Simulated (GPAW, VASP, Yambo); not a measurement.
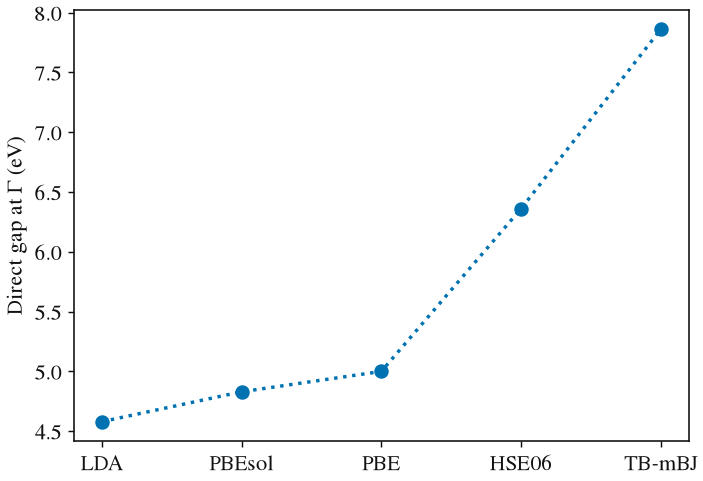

Direct gap at Γ, by several methods on one cell of CsCl-type KCl, space group Pm-3m, 2 atoms in the cell; cubic a = 3.839 Å. All runs are without spin-orbit coupling and carry no moments. The smallest gap is indirect or lies off these points.

| method | program | Γ (eV) |
| --- | --- | --- |
| LDA | VASP | 4.58 |
| PBEsol | VASP | 4.83 |
| PBE | VASP | 5.00 |
| HSE06 | VASP | 6.36 |
| TB-mBJ | GPAW | 7.86 |

**What does G0W0@PBEsol give? It was run as: PBEsol, PseudoDojo 0.4.1 SR PBEsol standard, 4×4×4 k mesh, 1007 eV cutoff, fixed occupations (Yambo 5.3.0), G0W0 with frequency dependence of W plasmon pole, bands in the response 128, bands in the self-energy 128, cutoff of the response matrix 8 Ry and cutoff of exchange and Vxc 74 Ry.**

It starts from PBEsol, whose row gives 4.83 eV at Γ in another program. G0W0@PBEsol gives 7.75 eV at Γ, which is +2.92 eV from PBEsol at Γ.

**How do the methods rank at Γ?**

From low to high: LDA 4.58, PBEsol 4.83, PBE 5.00, HSE06 6.36, G0W0@PBEsol 7.75, TB-mBJ 7.86 eV. Too close to rank are G0W0@PBEsol against TB-mBJ (different programs, potentials, meshes and cutoffs).

Settings. LDA: VASP PAW LDA potentials, release 64 (K_sv, Cl), 8×8×8 k mesh, 520 eV cutoff, Gaussian smearing of 0.02 eV (VASP 6.6.1). PBEsol: VASP PAW PBE potentials, release 64 (K_sv, Cl), 8×8×8 k mesh, 520 eV cutoff, Gaussian smearing of 0.02 eV (VASP 6.6.1). PBE: VASP PAW PBE potentials, release 64 (K_sv, Cl_h), 9×9×9 k mesh, 1400 eV cutoff, Gaussian smearing of 0.02 eV (VASP 6.6.1). HSE06: VASP PAW PBE potentials, release 64 (K_sv, Cl), 6×6×6 k mesh, 520 eV cutoff, Gaussian smearing of 0.02 eV (VASP 6.6.1). TB-mBJ: GPAW PAW data sets for LDA (gpaw-data 1.2.1), 8×8×8 k mesh, 600 eV cutoff, Fermi-Dirac smearing of 0.05 eV (GPAW 26.7.0).

These are six of the 13 methods that were run on this cell. Runs that lie over 0.07 eV from the median of the programs for their method weren't drawn. The runs come from different programs and meshes, which adds differences of its own. The usual form of KCl is rocksalt. LDA, GGA and most meta-GGA functionals understate gaps. PBEsol, HSE06 and TB-mBJ: the PAW data sets were made with another functional. G0W0@PBEsol: the k mesh is thin for GW. TB-mBJ: this is a model potential built to give gaps, with no total energy. Over all k points computed the smallest gap is 4.37 eV in LDA, 4.62 eV in PBEsol, 4.81 eV in PBE, 6.14 eV in HSE06, 7.51 eV in G0W0@PBEsol and 7.71 eV in TB-mBJ, and a mesh with an odd division can miss a smaller one. The GW values are at finite bands, cutoffs and mesh, short of the basis limit.

Wall-clock times with 2 atoms in the input: TB-mBJ single point in GPAW, 97 s on one thread. The hosts were shared with other jobs, which can slow a run.
